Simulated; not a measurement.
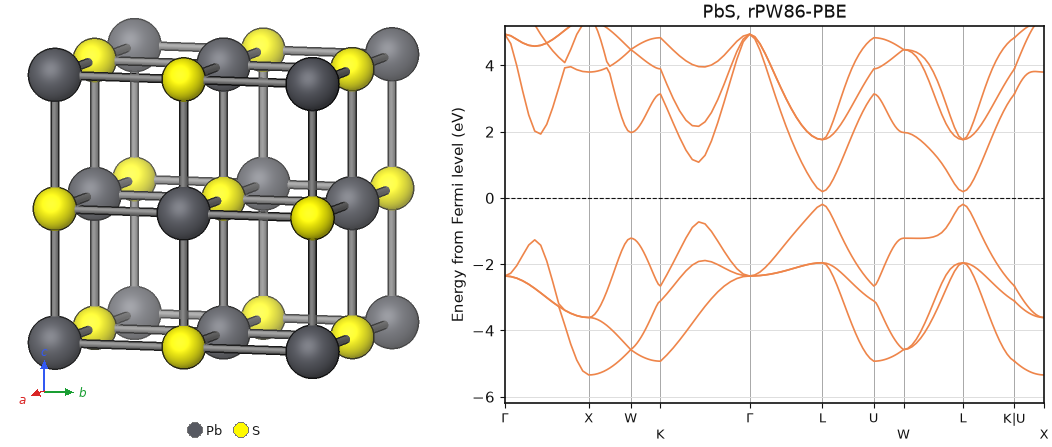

Band structure, beside the structure. Energies are counted from the Fermi level.

Calculation on rocksalt PbS, space group Fm-3m, 2 atoms in the primitive cell; cubic a = 5.931 Å.

Level of theory: rPW86-PBE, built-in PAW, no spin polarisation, no spin-orbit coupling, 8×8×8 k mesh, 420 eV cutoff, Fermi-Dirac smearing of 0.05 eV.

What does the band structure say about the gap?

A semiconductor. The gap along this path is 0.38 eV and direct: both edges lie at L.

How much do the top valence band and the lowest conduction band disperse along the path?

The top valence band spans 3.4 eV and the lowest conduction band 4.8 eV.

How many bands meet at the valence-band top?

The top valence level at L is a single band, not degenerate (spin aside).

Spin-orbit coupling is left out, which matters for Pb and can close so small a gap. The PAW data sets were made with another functional. The cell is at 5 GPa in this functional.

Timing: the rPW86-PBE band structure behind this (2 atoms in its input) took 1.5 s (wall time) on 2 threads of Intel Xeon Platinum 8581C (Emerald Rapids), with a peak memory of 0.39 GiB. The host was shared, and the program was a development build.
